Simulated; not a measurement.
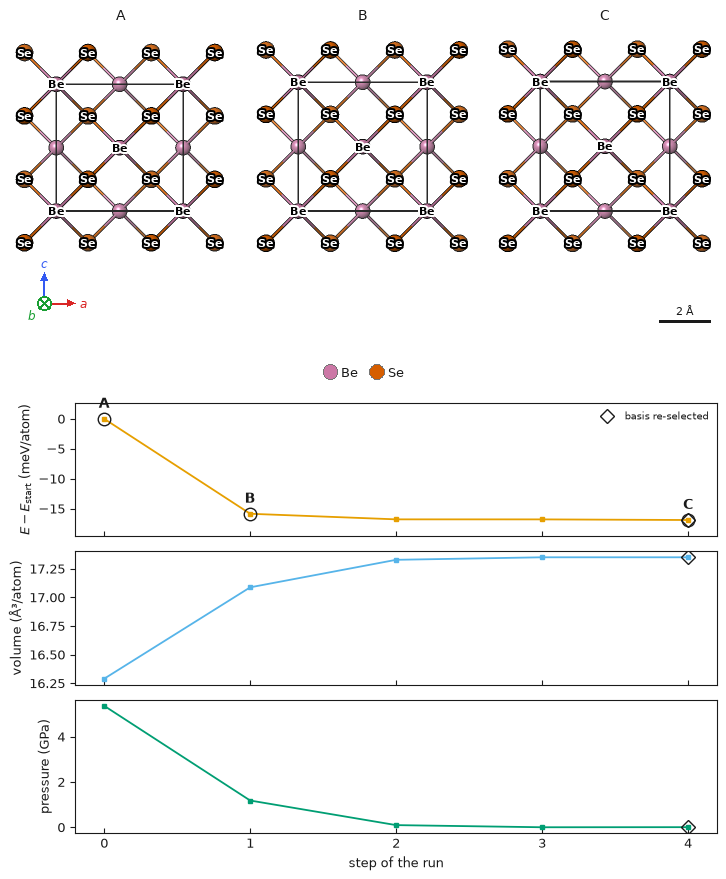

Frames of a relaxation of a crystal of BeSe (set up in F-43m), marked on the history of the run. Style: ball-and-stick. Shown: the conventional cell (4 times the calculation's cell), along the b axis. Lengths and directions refer to the drawn axes.

Theory: DFT PBE, scalar-relativistic, plane waves, PAW.

Input
```yaml
crystal:
  lattice:
    - [0.0, 2.535, 2.535]
    - [2.535, 0.0, 2.535]
    - [2.535, 2.535, 0.0]
  atoms:
    - { symbol: Be, position: [0.0, 0.0, 0.0] }
    - { symbol: Se, position: [0.25, 0.25, 0.25] }
basis:
  ecutwfc: 420
kpoints:
  mp_grid: { grid: [8, 8, 8] }
hamiltonian:
  xc: pbe
scf:
  occupations: { method: gaussian, width: 0.02 }
output:
  forces: true
  stress: true
  eigenvalues: true
relax:
  adjacent_minimum: "off"
  f_tol: 0.005
  max_steps: 80
  cell: { stress_tol: 0.05 }
```

Launched with:
```bash
dft run input.yaml --threads 1 --pin off --max-ram 2560MiB --backend cpu --events-out ev --progress --plain --runs-dir out
```

### What happens along the run?

No atom moves by more than 0.005 Å relative to the cell. Cell: a = b = c 5.070 → 5.178 Å (+2.1 %). Volume +6.5 %. Among the contacts that change: Be1–Se2 2.195 → 2.242 Å. The space group stays F-43m (No. 216). The energy falls by 16.9 meV per atom in 3 accepted moves (4 points after the start). All forces vanish by symmetry, so only the cell relaxes. Pressure: 5.36 GPa at the start and 0.01 GPa at the end. At 1 point the geometry stayed and the basis and grid were re-selected for the new cell (energy shift of 0.1 meV per atom at most each time). The run took 5.7 s on 1 thread of Arm Neoverse V2 (shared host), peak memory 0.29 GiB. Energy changes below include the shifts from bases selected anew. From step 0 to 1: volume +4.9 %, energy −15.8 meV per atom. From step 1 to 4: volume +1.5 %, energy −1.0 meV per atom.

```
step  E − E(0), meV/atom  pressure, GPa  volume, Å³/atom                      note
   0                0.00           5.36           16.290                          
   1              -15.84           1.18           17.088                          
   2              -16.77           0.10           17.329                          
   3              -16.78           0.00           17.351                          
   4              -16.88           0.01           17.351  same geometry, new basis
```
